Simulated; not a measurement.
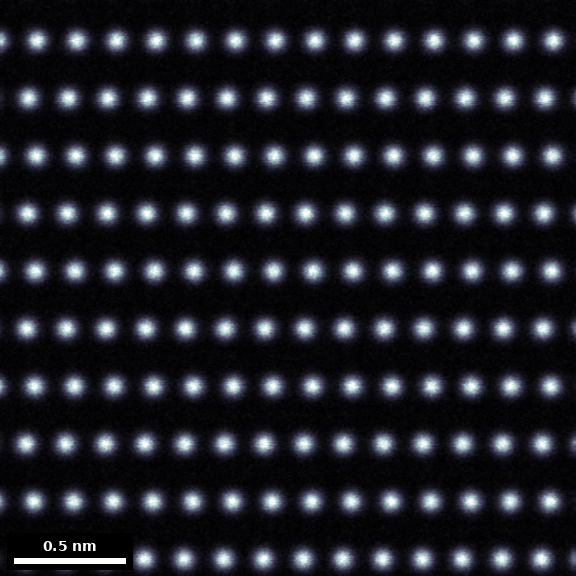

HAADF-like image of a crystal. Simulation: incoherent imaging, intensity Z^1.8 per atom, probe width 0.67 Å, thin sample. The probe carries 25 % of its weight in a tail 2.5 times as wide. Shot noise and a slight drift were added.

**What two-dimensional lattice does the image show, and how large is its cell?**

The pattern repeats on a rectangular net of 1.8 × 5.2 Å.

**Which plane group does this projection have?**

p2mg: mirror lines in one direction, glide lines across them, twofold points on the glide lines.

The crystal is WO₃ (P4/nmm, No. 129) seen along [201]. Model: the geometry relaxed (final pressure about 20 GPa) with the program, DFT, PAW plane waves, r2scan.

Cost: the run behind this (8 atoms in its input) took 2.8 min on 2 threads of Arm Neoverse V1. The host was shared, and the program was a development build.
